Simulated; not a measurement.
**A series of single points on Si**

System: Si (C2/c, 2 atoms in the cell).
Method: DFT LDA, scalar-relativistic, plane waves, PAW, no spin polarisation.

The 8 runs differ only in the geometry, by a shift of atoms along one path in a fixed cell. The shift s is measured from run 5: Si2 moves along the Cartesian direction (−0.71, −0.71, 0.00), and Si1 with it in fixed proportion. The structure derives from a Materials Project entry.

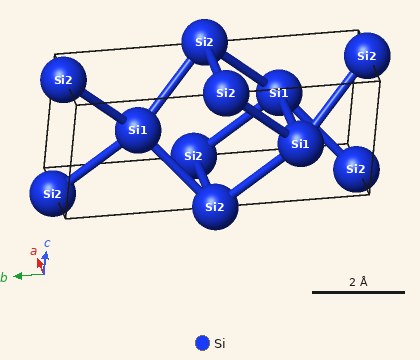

Figure 1. The structure of run 5 (ball-and-stick view of the cell 2 times as large as that of the calculation, set on its symmetry axes, seen at an oblique angle; atoms are numbered from 1 in the order of the input). An atom can appear more than once, as a periodic image.

### Input of run 5
```yaml
crystal:
  lattice:
    - [-2.3824154513, 2.3824154513, 1.3052992358]
    - [2.3824154513, -2.3824154513, 1.3052992358]
    - [2.3824154513, 2.3824154513, -1.3052992358]
  atoms:
    - { symbol: Si, position: [0.2566780555, 0.7566780555, 0.513356111] }
    - { symbol: Si, position: [0.4933219445, 0.4933219445, -0.013356111] }
basis:
  ecutwfc: 420
kpoints:
  mp_grid: { grid: [26, 26, 26] }
hamiltonian:
  xc: lda
scf:
  occupations: { method: gaussian, width: 0.15 }
output:
  forces: true
  stress: true
  eigenvalues: true
```

Command:
```bash
dft run input.yaml --threads 2 --pin off --max-ram 5120MiB --backend cpu --events-out ev --progress --plain --runs-dir out
```

Run 3 differs from it as follows:
```diff
-    - { symbol: Si, position: [0.2566780555, 0.7566780555, 0.513356111] }
-    - { symbol: Si, position: [0.4933219445, 0.4933219445, -0.013356111] }
+    - { symbol: Si, position: [0.2522260185, 0.7522260185, 0.504452037] }
+    - { symbol: Si, position: [0.4977739815, 0.4977739815, -0.004452037] }
```

### Results, with one run withheld

| run | shift s of Si2 (Å) | free energy per atom, from the lowest run given (meV) | pressure (GPa) | force along the path (eV/Å) |
| --- | --- | --- | --- | --- |
| 1 | −0.1650 | 81.45 | 3.39 | 3.024 |
| 2 | −0.1050 | 15.53 | 0.80 | 1.400 |
| 3 | −0.0300 | ? | ? | ? |
| 4 | −0.0150 | 0.00 | 0.15 | −0.681 |
| 5 | 0.0000 | 6.42 | 0.42 | −1.033 |
| 6 | 0.0300 | 27.48 | 1.29 | −1.788 |
| 7 | 0.0450 | 42.39 | 1.89 | −2.190 |
| 8 | 0.0600 | 60.35 | 2.59 | −2.602 |

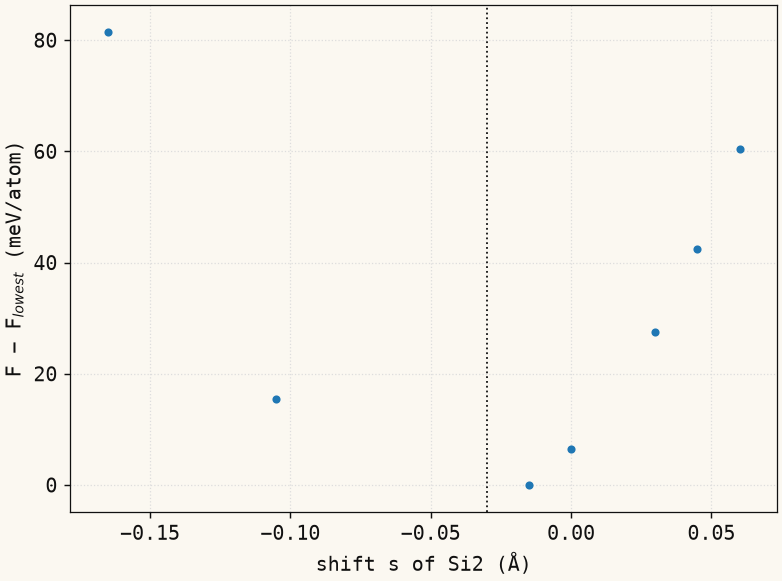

Figure 2. Free energy per atom of the runs given; the dotted line marks run 3.

Estimate the energy of run 3 from the others.

A cubic polynomial in the coordinate, fitted to the 7 runs given, misses them by at most 0.42 meV per atom. With x = s + 0.0214, it reads F = −2.4733 + 285.93 x + 5967.9 x² − 630.48 x³ (meV per atom). At run 3 it gives −4.49 meV per atom, and the run itself gives −3.82. The slope of the fit gives a force −dF/ds of −0.366 eV/Å along the path (summed over the atoms that move), and the printed forces give −0.339 eV/Å. The fit has its minimum at s = −0.0453 Å.

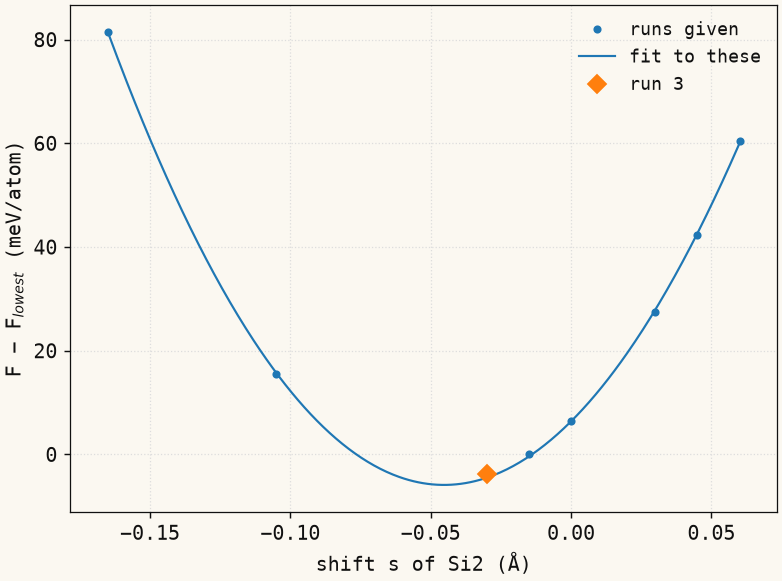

Figure 3. The fit and the withheld run.

### Output, shortened to warnings, some set-up lines, iterations and results (run 3)
```
Basis set: ecut = 420 eV, 581 PW (Γ)
Symmetry: 4 space group operations
k-points: 4578 of 17576
Initial density: superposition of atomic densities (neutral atoms: chi_scale 0, normalization atom), corrected by the library's trained network
[...]
SCF iter   1: F=—  HF=-1216.884661 eV  |F-HF|=—  |Δ(HF+E_count)|=         —  Δρ=4.85e-3  dr2=5.61e-3  ethr=1.77e-3  ⟨swp⟩=5.0  Hψ=289638  notcnv=0
SCF iter   2: F=—  HF=-1216.882976 eV  |F-HF|=—  |Δ(HF+E_count)|=   1.69e-3  Δρ=2.84e-3  dr2=2.01e-3  ethr=7.01e-5  ⟨swp⟩=1.0  Hψ=73289  notcnv=0
SCF iter   3: F=—  HF=-1216.882110 eV  |F-HF|=—  |Δ(HF+E_count)|=   8.66e-4  Δρ=1.40e-4  dr2=6.27e-6  ethr=2.52e-5  ⟨swp⟩=2.0  Hψ=54487  notcnv=0
SCF iter   4: F=—  HF=-1216.882107 eV  |F-HF|=—  |Δ(HF+E_count)|=   2.70e-6  Δρ=5.71e-5  dr2=1.98e-6  ethr=7.84e-8  ⟨swp⟩=2.1  Hψ=54512  notcnv=0
SCF iter   5: F=-1216.882106 eV  HF=-1216.882106 eV  |F-HF|=1.77e-8  |Δ(HF+E_count)|=   7.56e-7  Δρ=9.75e-6  dr2=3.15e-8  ethr=2.48e-8  ⟨swp⟩=2.2  Hψ=51260  notcnv=0
SCF iter   6: F=-1216.882106 eV  HF=-1216.882106 eV  |F-HF|=5.39e-11  |Δ(HF+E_count)|=   1.14e-8  Δρ=1.97e-6  dr2=8.55e-10  ethr=3.94e-10  ⟨swp⟩=2.4  Hψ=137282  notcnv=0
SCF 1 converged in 6 iterations: F = -1216.882106 eV  dr2 = 8.55e-10
SCF converged after 6 iterations
Free energy (F): -1216.882106 eV
Harris-Foulkes:  -1216.882106 eV  (|F-HF|=5.39e-11)
Internal energy: -1216.874115 eV  (E = F + TS)
E sigma→0 (E₀):  -1216.878110 eV
Entropy (-TS):   -0.007991 eV (-3.996 meV/atom)
Fermi energy:    9.839120 eV
--- Per-component energies (eV) ---
  E_band       = 34.687309
  E_kinetic    = 83.433212
  E_local      = -4.967719  (includes V_loc(G=0)·N_el)
  E_nonlocal   = 53.411744
  E_hartree    = 2.361656
  E_xc         = -111.542026
  E_vxc        = -96.734802  (∫ρ·V_xc dr)
  E_paw        = -971.652479  (= ΣΔE_a)
  E_vpaw       = -5.178491  (= ΣTr[D̂ρ^β])
  E_aug_tail   = 0.000012  (compensation charges beyond the density's cutoff)
  E_ewald      = -268.087176
  E_core_change = 0.168661  (= ΣΔE_core)
  E_smearing   = -0.007991  (= −TS)
  E_closure    = 0.000000  (closes the sum)
  Σ components = -1216.882106   (vs F -1216.882106, Δ=0.00e0)
--- Forces (eV/Å), atoms counted from 1 ---
  atom   1  Si    -0.11981293    -0.11981293     0.00000000
  atom   2  Si     0.11981293     0.11981293     0.00000000
  max |Σ_I F_I| component: 0.00e0 eV/Å
--- Stress (GPa, compression-positive) ---
       -0.171256      -0.012755       0.175661
       -0.012755      -0.171256      -0.175661
        0.175661      -0.175661       0.310418
  P = ⅓ Tr σ = -0.0107 GPa (-0.107 kbar)
```

Time and hardware: 8 timed runs behind this (LDA single point; inputs of 2 atoms) took 33 to 38 s of wall time each (median 35 s), on 2 threads of virtual AMD Turin (Zen 5). The hosts were shared, and the program was a development build.
